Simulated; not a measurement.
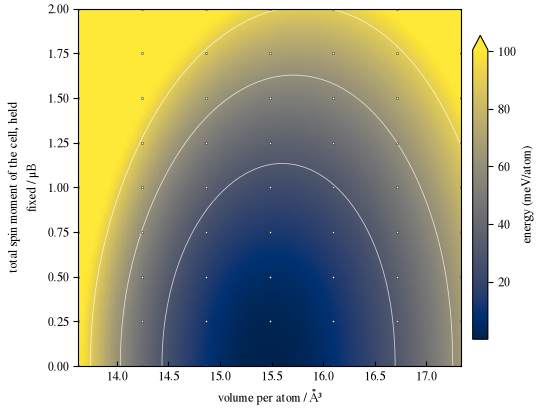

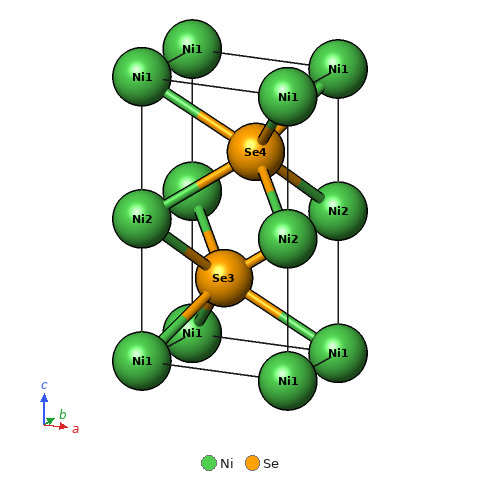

Energy landscape of NiSe (P6_3/mmc, No. 194; 4 atoms in the cell). The energy is mapped over volume and a fixed ferromagnetic moment. Coordinates scanned: (1) volume per atom; (2) total spin moment of the cell, held fixed. Nothing is relaxed (shape and fractional coordinates fixed). The grid has 7 × 9 points. Points are written as (first, second). Energies: meV/atom, counted from the lowest grid point. The moment is held fixed and parallel; antiferromagnetic orders weren't tried. The calculation used an electronic-structure code, DFT PBE, scalar-relativistic, plane waves, PAW. Settings: cutoff 520 eV, k-mesh 15×15×8 in the order of the run's cell vectors, gaussian smearing 0.15 eV.

Drawn: a smooth colour map with a few white contour lines, dots at the grid points, one colour for all values above the top of the scale. Between grid points the surface is interpolated. The second picture is the structure at the lowest point.

### What does the map say about the system?

The lowest grid point is at (15.48 Å³, 0.00 μB). It lies on the edge of the map, which is a mirror line here (the non-magnetic state). The highest grid point, (13.62 Å³, 2.00 μB), lies 228 meV/atom above the lowest.

Time for the 63 points that were run: 20 min on 4 threads of Arm Neoverse V1, with other jobs on the host.
